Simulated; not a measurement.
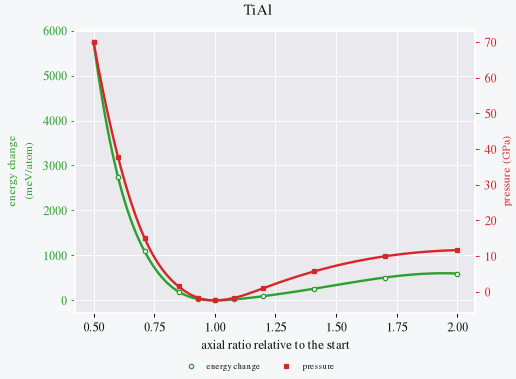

Caption: Energy change and pressure against relative axial ratio for TiAl, space group Pm-3m (No. 221).

The energy change is 5737 meV/atom at relative axial ratio 0.50 and 596 meV/atom at 2.00; the lowest computed point is at relative axial ratio 1.00 (0 meV/atom), and no other minimum shows. The pressure goes from 69.9 GPa at relative axial ratio 0.50 to 11.7 GPa at 2.00, not monotonically, with a low of −2.4 GPa at 1.00, and changes sign near 0.89 and 1.16.

Computed with an electronic-structure code: deformation of a crystal at fixed volume, lengths along the axis scaled against those across it, fractional coordinates fixed, by plane-wave density functional theory with PAW datasets, free energies less that of the undisturbed cell, pressure positive in compression; scalar-relativistic. Level: PBEsol, no spin polarisation.

```csv
setting,value
wave cutoff,420 eV
k mesh,16×16×16
occupations,Gaussian
smearing width,0.15 eV
k shift,"(0, 0, 0) (mesh steps)"
start,as given
path,trigonal
axis direction,"(0.5774, 0.5774, 0.5774) (Cartesian unit vector)"
```

Structure:
```yaml
crystal:
  lattice:
    - [3.17906, 0.00000, 0.00000]
    - [0.00000, 3.17906, 0.00000]
    - [0.00000, 0.00000, 3.17906]
  atoms:
    - { symbol: Ti, position: [0.00000, 0.00000, 0.00000] }
    - { symbol: Al, position: [0.50000, 0.50000, 0.50000] }
```

Limits of the calculation: atoms far too close at some points of the scan; reference crystal is not relaxed.

Cost: 11 of the runs behind this (PBEsol single point; inputs of 2 atoms) took 1.4 to 4 s of wall time each (median 2.8 s), on one thread of AMD EPYC 9R45 (Zen 5). Launch command: `dft run input.yaml --threads 1 --pin off --max-ram 2560MiB --backend cpu --events-out ev --progress --plain --runs-dir out`. The hosts were shared, so the times are rough. The program was a development build.
